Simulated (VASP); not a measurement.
**MgPd₃: 7 runs along one coordinate**

System: MgPd₃ (Pm-3m, 4 atoms in the cell).
Method: Kohn-Sham DFT of a periodic cell, PBE, VASP PAW PBE potentials, recommended, no spin polarisation (VASP 6.6.1).

The 7 runs differ only in the geometry, by an even scaling of the cell at fixed fractional positions. The structure derives from a Materials Project entry.

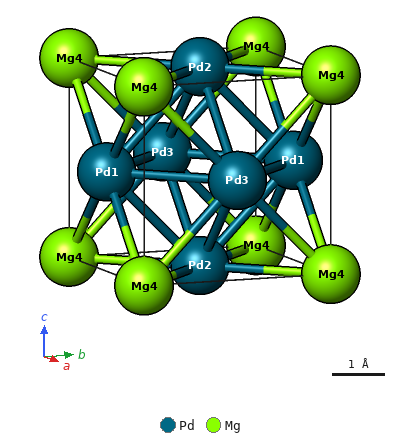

Figure 1. The structure of run 4 (ball-and-stick view of the cell of the calculation, seen slightly off an axis; atoms are numbered from 1 in the order of the input).

## INCAR of run 4
```
PREC = Accurate
ENCUT = 520
EDIFF = 1E-7
ISMEAR = -1
SIGMA = 0.05
LREAL = F
LASPH = T
NELM = 100
ALGO = Normal
ISIF = 2
LWAVE = F
LCHARG = F
GGA = PE
NBANDS = 24
```

## KPOINTS of run 4
```
regular mesh
0
Gamma
  7 7 7
```

## POSCAR of run 4
```
MgPd3
1.0
    3.9360329500      0.0000000000      0.0000000000
    0.0000000000      3.9360329500      0.0000000000
    0.0000000000      0.0000000000      3.9360329500
Pd Mg
3 1
Direct
    0.5000000000      0.0000000000      0.5000000000
    0.5000000000      0.5000000000      0.0000000000
    0.0000000000      0.5000000000      0.5000000000
    0.0000000000      0.0000000000      0.0000000000
```

Command:
```bash
cat potpaw_PBE.64/Pd/POTCAR potpaw_PBE.64/Mg/POTCAR > POTCAR
mpirun -np 1 vasp_std > vasp.out
```

Run 2 has the same physical settings and fractional positions; its lattice vectors (Å) are:
```
   3.882837    0.000000    0.000000
   0.000000    3.882837    0.000000
   0.000000    0.000000    3.882837
```

## Results, with one run withheld

```tsv
run	volume per atom (Å³)	free energy per atom, from the lowest run given (meV)	pressure (GPa)
1	14.330	51.34	13.91
2	14.635	?	?
3	14.940	12.97	6.41
4	15.245	3.68	3.29
5	15.549	0.00	0.51
6	15.854	1.30	−1.95
7	16.159	7.01	−4.13
```

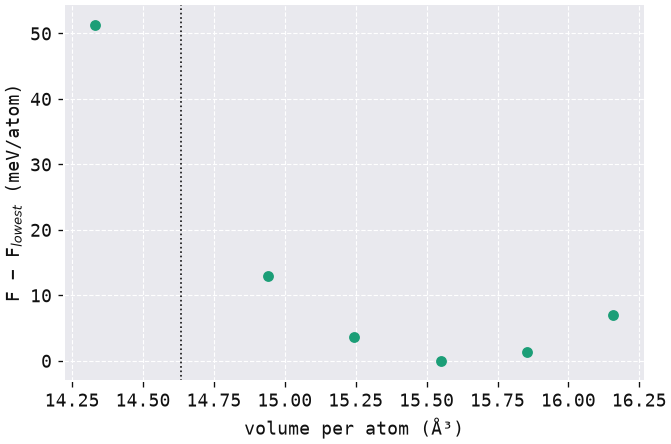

Figure 2. Free energy per atom of the runs given; the dotted line marks run 2.

Estimate the energy of run 2 from the others.

A cubic polynomial in V^(−2/3) (the Birch–Murnaghan form), fitted to the 6 runs given, misses them by under 0.01 meV per atom. With x = V^(−2/3) − 0.16207 Å⁻², it reads F = 2.1717 + 2277 x + 5.6989e+05 x² + 1.9296e+06 x³ (meV per atom). At run 2 it gives 28.59 meV per atom, and the run itself gives 28.60. The slope of the fit gives a pressure −dF/dV of 10.00 GPa there, and the run prints 9.94 GPa. The two needn't agree exactly: the fit is approximate, and the printed stress carries an error of its own. The fit has its minimum at 15.617 Å³ per atom, where V d²F/dV² gives 130 GPa: the bulk modulus at this level, since symmetry fixes the shape and the positions.

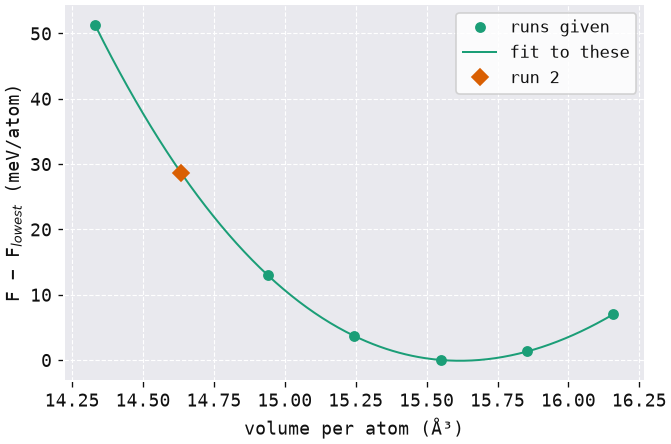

Figure 3. The fit and the withheld run.

## OSZICAR and lines of OUTCAR (run 2)
```
N       E                     dE             d eps       ncg     rms          rms(c)
DAV:   1     0.183639305476E+03    0.18364E+03   -0.15878E+04   984   0.127E+03
DAV:   2    -0.159326552719E+02   -0.19957E+03   -0.18441E+03  1016   0.281E+02
DAV:   3    -0.197259463717E+02   -0.37933E+01   -0.37507E+01  1168   0.424E+01
DAV:   4    -0.197533033510E+02   -0.27357E-01   -0.27353E-01  1112   0.345E+00
DAV:   5    -0.197537582654E+02   -0.45491E-03   -0.45491E-03  1224   0.503E-01    0.114E+01
DAV:   6    -0.190857537448E+02    0.66800E+00   -0.24772E+00  1032   0.138E+01    0.513E+00
DAV:   7    -0.189921971220E+02    0.93557E-01   -0.15958E-01  1040   0.355E+00    0.316E+00
DAV:   8    -0.189617084063E+02    0.30489E-01   -0.25822E-02  1176   0.113E+00    0.246E-01
DAV:   9    -0.189613943560E+02    0.31405E-03   -0.99727E-04  1088   0.192E-01    0.802E-02
DAV:  10    -0.189613298095E+02    0.64547E-04   -0.18276E-04  1192   0.850E-02    0.137E-02
DAV:  11    -0.189613295394E+02    0.27004E-06   -0.67283E-06  1120   0.186E-02    0.759E-03
DAV:  12    -0.189613283204E+02    0.12190E-05   -0.45026E-07  1216   0.572E-03    0.790E-04
DAV:  13    -0.189613283247E+02   -0.43055E-08   -0.18842E-08   608   0.114E-03
   1 F= -.18961328E+02 E0= -.18942021E+02  d E =-.386154E-01
[... from OUTCAR:]
  free energy    TOTEN  =       -18.96132832 eV
  energy without entropy =      -18.92271296  energy(sigma->0) =      -18.94202064
 E-fermi :   8.6138     XC(G=0): -12.3877     alpha+bet :-15.5404
  free  energy   TOTEN  =       -18.9613283247 eV
  energy  without entropy=      -18.9227129625  energy(sigma->0) =      -18.94202064
```

Wall times with 4 atoms in the input: PBE equation of state (6 runs), 35 to 46 s each; PBE single point, 50 s. They ran on one MPI rank of Intel Xeon Platinum 8375C (Ice Lake). Each time covers all that its run computed. The hosts were shared, so the times are rough.
